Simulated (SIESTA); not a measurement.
## AgPd: 7 runs along one coordinate

System: AgPd (R-3m, 2 atoms in the cell).
Method: Kohn-Sham DFT of a periodic cell, PBE, PseudoDojo 0.4 standard, converted to PSML, no spin polarisation (SIESTA 5.4.2).

The 7 runs differ only in the geometry, by an even scaling of the cell at fixed fractional positions. The structure derives from a Materials Project entry.

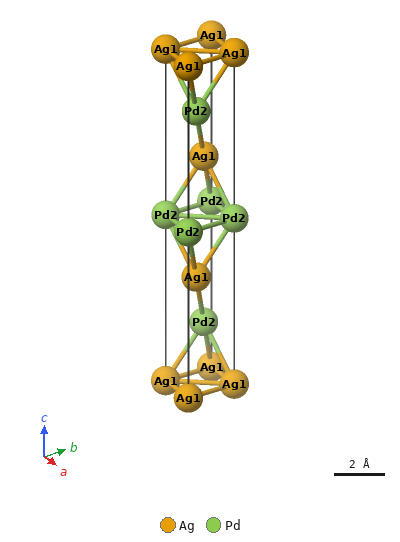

Figure 1. The structure of run 4 (ball-and-stick view of the cell 3 times as large as that of the calculation, set on its symmetry axes, seen slightly off an axis; atoms are numbered from 1 in the order of the input).

## Input of run 4
```
SystemName                      AgPd
SystemLabel                     AgPd
NumberOfSpecies                 2
NumberOfAtoms                   2
%block ChemicalSpeciesLabel
  1  47 Ag
  2  46 Pd
%endblock ChemicalSpeciesLabel

LatticeConstant                 1.0 Ang
%block LatticeVectors
     1.4119428162     0.8151855650     4.6343553347
    -1.4119428162     0.8151855650     4.6343553347
     0.0000000000    -1.6303711300     4.6343553347
%endblock LatticeVectors
AtomicCoordinatesFormat         Fractional
%block AtomicCoordinatesAndAtomicSpecies
     0.0000000000     0.0000000000     0.0000000000  1  Ag
     0.5000000000     0.5000000000     0.5000000000  2  Pd
%endblock AtomicCoordinatesAndAtomicSpecies

%block kgrid.MonkhorstPack
   11   0   0  0.0
    0  11   0  0.0
    0   0  11  0.0
%endblock kgrid.MonkhorstPack
XC.Functional                   GGA
XC.Authors                      PBE
PAO.BasisSize                   DZP
PAO.EnergyShift                 0.003 Ry
Mesh.Cutoff                     800 Ry
OccupationFunction              FD
ElectronicTemperature           0.05 eV
MaxSCFIterations                120
SCF.MustConverge                false
SCF.Mixer.Method                Pulay
SCF.Mixer.Weight                0.25
SCF.Mixer.History               8
SCF.DM.Tolerance                5.0e-05
SCF.H.Tolerance                 1.0e-03 eV
WriteForces                     true
Charge.Mulliken                 end
Charge.Hirshfeld                end
Charge.Voronoi                  end
SaveRho                         true
SaveElectrostaticPotential      true
%block PAO.Basis
  Ag 5
  n=4 0 2
    2.721 0.000
  n=5 0 2
    7.985 0.000
  n=4 1 2
    3.101 0.000
  n=5 1 1
    7.985
  n=4 2 2
    5.129 0.000
  Pd 5
  n=4 0 2
    2.822 0.000
  n=5 0 2
    8.721 0.000
  n=4 1 2
    3.234 0.000
  n=5 1 1
    8.721
  n=4 2 2
    5.877 0.000
%endblock PAO.Basis
```

Command:
```bash
siesta AgPd.fdf > AgPd.out 2>&1
```

Run 3 has the same physical settings and fractional positions; its lattice vectors (Å) are:
```
   1.402466    0.809714    4.603251
  -1.402466    0.809714    4.603251
   0.000000   -1.619429    4.603251
```

## Results, with one run withheld

| run | volume per atom (Å³) | free energy per atom, from the lowest run given (meV) | pressure (GPa) |
| --- | --- | --- | --- |
| 1 | 15.042 | 66.49 | 15.55 |
| 2 | 15.362 | 39.48 | 11.55 |
| 3 | 15.682 | ? | ? |
| 4 | 16.002 | 7.73 | 4.64 |
| 5 | 16.322 | 1.30 | 1.89 |
| 6 | 16.642 | 0.00 | −0.55 |
| 7 | 16.963 | 3.62 | −2.88 |

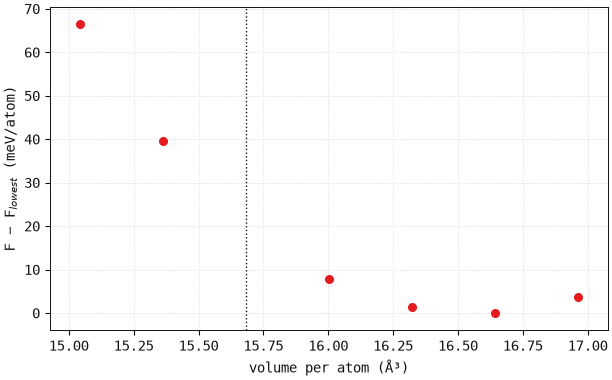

Figure 2. Free energy per atom of the runs given; the dotted line marks run 3.

Estimate the energy of run 3 from the others.

A cubic polynomial in V^(−2/3) (the Birch–Murnaghan form), fitted to the 6 runs given, misses them by at most 0.07 meV per atom. With x = V^(−2/3) − 0.15728 Å⁻², it reads F = 6.8749 + 4204.8 x + 6.4326e+05 x² + 2.8457e+06 x³ (meV per atom). At run 3 it gives 20.22 meV per atom, and the run itself gives 20.15. The slope of the fit gives a pressure −dF/dV of 7.88 GPa there, and the run prints 7.88 GPa. The fit has its minimum at 16.557 Å³ per atom, where V d²F/dV² gives 125 GPa. Cell shape and fractional positions are held, so this is the stiffness under even scaling; the relaxed bulk modulus wasn't computed.

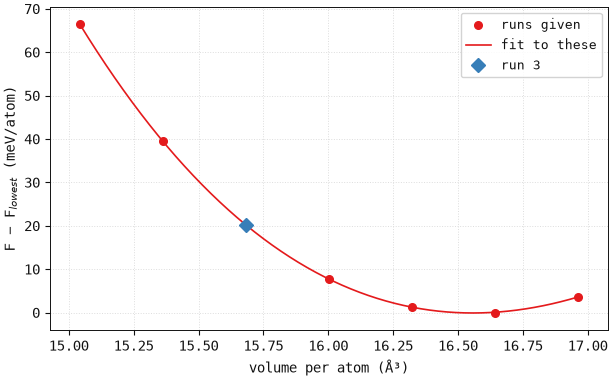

Figure 3. The fit and the withheld run.

## Some lines of the output (run 3)
```
[...]
outcell: Cell volume (Ang**3)        :     31.3646
stepf: Fermi-Dirac step function
siesta: Etot    =     -7881.980166
siesta: FreeEng =     -7881.994633
        iscf     Eharris(eV)        E_KS(eV)     FreeEng(eV)     dDmax    Ef(eV) dHmax(eV)
siesta: E_KS(eV) =            -7904.4740
siesta: E_KS - E_eggbox =     -7904.4740
siesta: Etot    =     -7904.474007
siesta: FreeEng =     -7904.481146
siesta:         Fermi =      -5.465921
siesta: Cell volume =         31.364635 Ang**3
    Orbital volume contribution        =           2.531346 eV
```

Notes: Points of doubt noted for this run: mulliken charges of long orbitals. With a small basis of atomic orbitals these values can differ much from converged plane-wave results.

Cost: 7 timed runs behind this (PBE single point; inputs of 2 atoms) took 3.2 to 4.1 min of wall time each (median 3.5 min), on one thread of Arm Neoverse V1. Launch command of the longest: `siesta < AgPd.fdf > AgPd.out 2>&1`. The hosts were shared with other jobs, which can slow a run.
